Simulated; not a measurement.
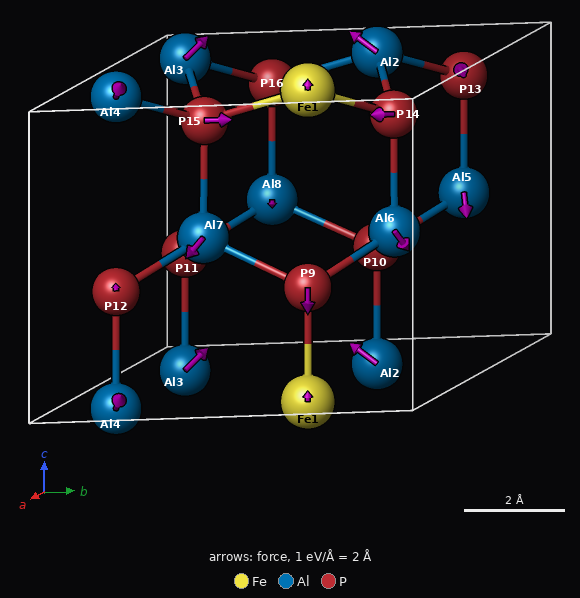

Starting geometry of a defect cell of composition Al7FeP8 (cell charge +1) with the computed forces as purple arrows. A ball-and-stick model of the cell of the calculation, reduced to other axes, seen slightly off an axis. Lengths and directions refer to the drawn axes.

Case: Fe on a Al site (b), charge +1, atoms relaxed at the host's cell.

Theory: DFT PBE, scalar-relativistic, plane waves, PAW. Set-up: plane-wave cutoff 420 eV; k-point mesh 3 × 3 × 3; occupations gaussian; smearing width 0.01 eV; collinear spin; atoms relaxed in a fixed cell; force threshold 0.025 eV/Å; at most 45 steps.

> Is this structure relaxed? If not, where do the atoms go?

It isn't relaxed: the largest force vector, on Al atoms, is 0.38 eV/Å. The atoms end up moving mostly along the starting forces (cosine between the two patterns 0.95). The largest moves, 0.036 Å, are those of Al2, Al3 and Al4. Al2 goes along [−1 −2 2]. Largest moves by element: Al 0.036 Å, P 0.034 Å, Fe 0.001 Å. The lattice vectors keep their values. Near-neighbour distances that change, for instance: Fe1–P9 2.340 → 2.304 Å, Al2–P13 2.393 → 2.426 Å, Al5–P13 2.400 → 2.425 Å, Fe1–P13 2.350 → 2.326 Å. Over 2 accepted moves (3 points after the start) the energy falls by 50.9 meV per cell of the calculation. Largest force component: 0.32 eV/Å at the start, 0.016 eV/Å at the end. 1 step only repeated the SCF at the same geometry.

Limits of the set-up: the periodic images lie only 6.4 Å apart, so the values are limited by the cell's size; the cell is charged, on a uniform background, and energies carry no finite-size correction.

Timing: the PBE relaxation behind this (16 atoms in its input) took 46 s of wall time on 4 threads of Arm Neoverse V1, with a peak memory of 0.88 GiB. The command was `dft run input.yaml --threads 4 --pin off --max-ram 8192MiB --backend cpu --events-out ev --progress --plain --runs-dir out`. The machine was shared, and the program was a development build.
